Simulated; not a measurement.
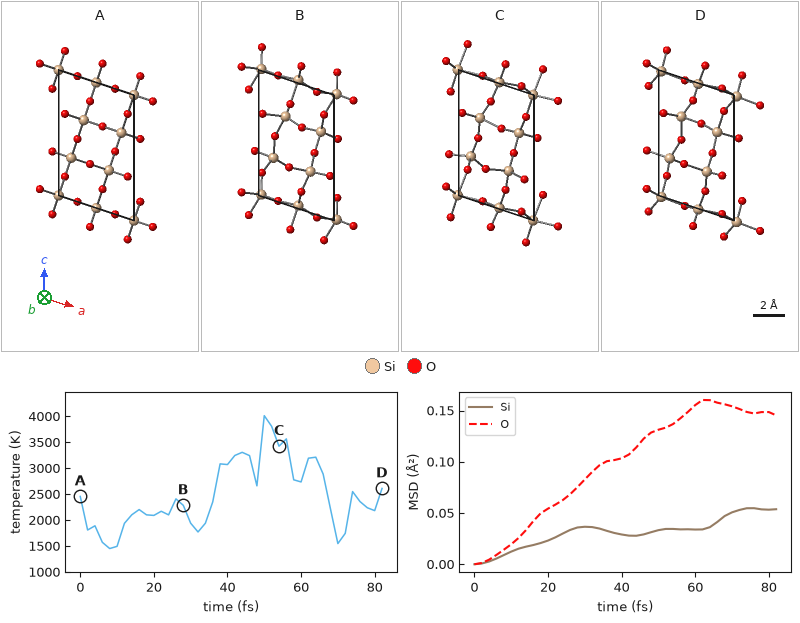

Molecular dynamics of an 18-atom cell of SiO2 (set up in Fd-3m), 82 fs long. Frames (A at 0 fs, B at 28 fs, C at 54 fs, D at 82 fs) and the history of the run. A ball-and-stick model of the simulation cell, seen along the b axis. Bonds to atoms that aren't drawn are left out.

The calculation used DFT PBE, scalar-relativistic, plane waves, PAW. Settings: plane-wave cutoff 420 eV; k-point mesh 2 × 2 × 2; Fermi-Dirac smearing 0.224 eV; volume 1.1 times that of the reference cell; Langevin thermostat (NVT); set temperature 2600 K; time step 2 fs; friction 0.05 per fs.

**What happens in this trajectory?**

In the second half of the run the atoms are, in the root-mean-square, this far from where they began (common drift taken out): O 0.38 Å, Si 0.20 Å. The run lasts only 82 fs, too short to tell vibration from diffusion. Over the second half the temperature averages 2833 K (spread ±635 K). The potential energy still changes at the end, so equilibrium isn't shown. The potential energy in the second half lies on average 320 meV per atom above the first frame. The mean pressure there is 6.9 GPa.

The PBE dynamics run behind this (18 atoms in its input) needed 64 s (wall time) on 4 threads of AMD EPYC 9R14 (Zen 4), with a peak memory of 0.75 GiB. Command: `dft run input.yaml --threads 4 --pin off --max-ram 5120MiB --backend cpu --events-out ev --progress --plain --runs-dir out`. The host was shared, so the time is rough. The program was a development build.
